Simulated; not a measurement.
System: W, space group Fm-3m (No. 225).

Starting cell:
```
CELL_PARAMETERS angstrom
0.00000 1.97090 1.97090
1.97090 0.00000 1.97090
1.97090 1.97090 0.00000
ATOMIC_POSITIONS crystal
W 0.00000 0.00000 0.00000
```

Computed with an electronic-structure code: elastic stress-strain coefficients at zero temperature from small strains of the given cell, Voigt order xx yy zz yz xz xy, Cartesian axes of the cell vectors; plane waves with PAW datasets, Γ-centred k mesh. Level: LDA, no spin polarisation.

wave cutoff 420 eV; k mesh 20×20×20; occupations Fermi–Dirac; smearing width 0.15 eV; ions relaxed; strain amplitude 0.005.

Describe the result: the stiffness matrix in Voigt order.

Its least eigenvalue is negative (−283 GPa), so the crystal is mechanically unstable: C11 is less than C12; C44 is negative.

Stiffness matrix C (GPa), Voigt order:
|  | xx | yy | zz | yz | xz | xy |
| --- | --- | --- | --- | --- | --- | --- |
| xx | 152.2 | 435.0 | 435.0 | 0.0 | 0.0 | 0.0 |
| yy | 435.0 | 152.2 | 435.0 | 0.0 | 0.0 | 0.0 |
| zz | 435.0 | 435.0 | 152.2 | 0.0 | 0.0 | 0.0 |
| yz | 0.0 | 0.0 | 0.0 | −65.9 | 0.0 | 0.0 |
| xz | 0.0 | 0.0 | 0.0 | 0.0 | −65.9 | 0.0 |
| xy | 0.0 | 0.0 | 0.0 | 0.0 | 0.0 | −65.9 |

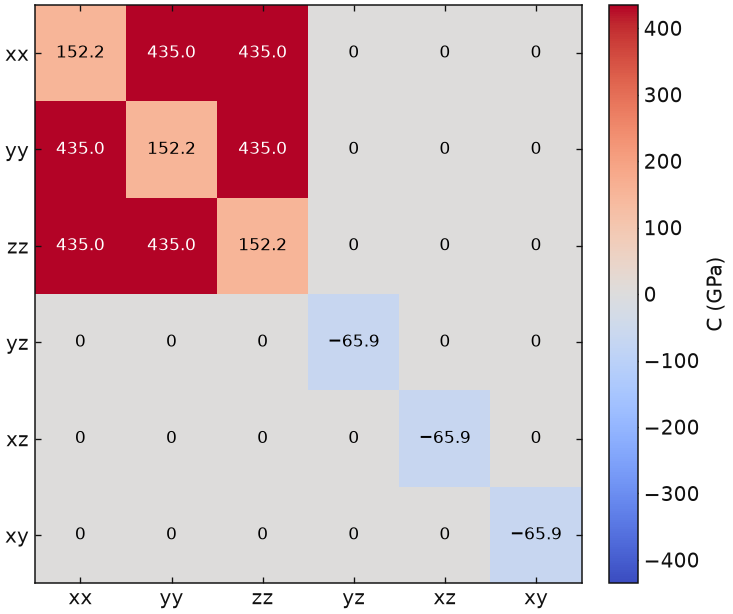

Caveats: metal sensitive to the k mesh.

Time and hardware: the LDA elastic-constant run behind this took 3.9 min (wall time) on one thread of Intel Xeon at 2.5 GHz (Skylake/Cascade Lake), with a peak memory of 0.51 GiB. Launch command: `dft run input.yaml --threads 1 --pin off --max-ram 3072MiB --backend cpu --events-out ev --progress --plain --runs-dir out`. The host was shared with other jobs. The program was a development build.
